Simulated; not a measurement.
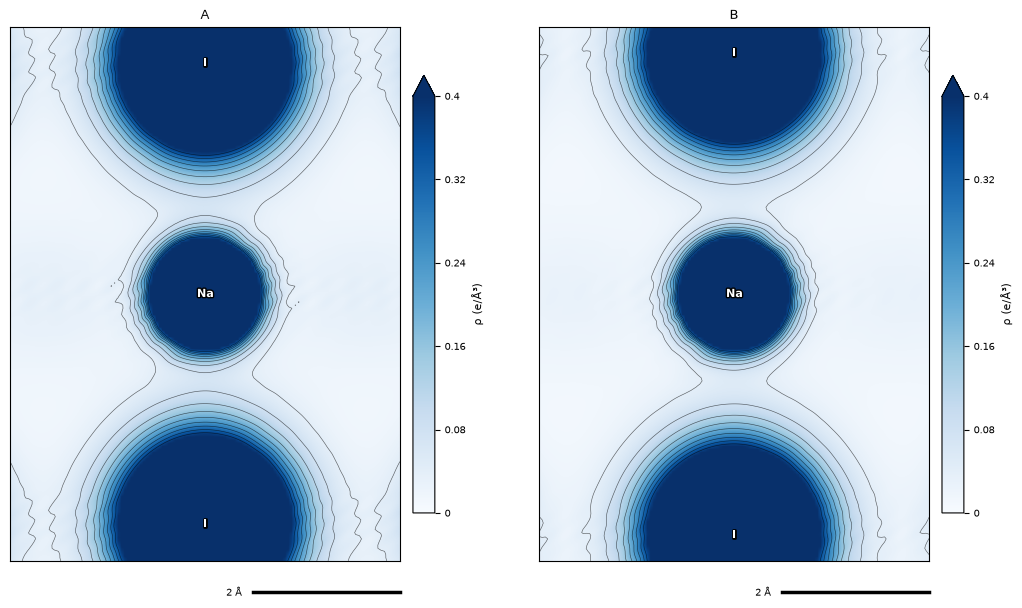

NaI. The valence electron density of two cells that differ in size and shape, on the (011̄) plane of each (indices in the axes of the calculation cell), at one length scale and on one colour scale: B has 34.9 Å³ an atom and A 30.9.

These are results of DFT r2SCAN, scalar-relativistic, plane waves, PAW, not measurements.

Core electrons are frozen (PAW), and the valence fields are smoothed inside the atomic spheres.

> What changes from the larger cell to the smaller?

From the larger cell to the smaller, one Na–I contact goes from 3.28 to 3.14 Å, and the density at its midpoint from 0.12 to 0.15 e/Å³; the pressure goes from −0.5 to 1.8 GPa; the Kohn–Sham gap goes from 4.3 eV to 4.7 eV.

Timing: of two timed runs behind this (r2SCAN single point; inputs of 2 atoms), the shorter needed 3.7 s of wall time and the longer 6 s, on one thread of Arm Neoverse V2. The hosts were shared, and the program was a development build.
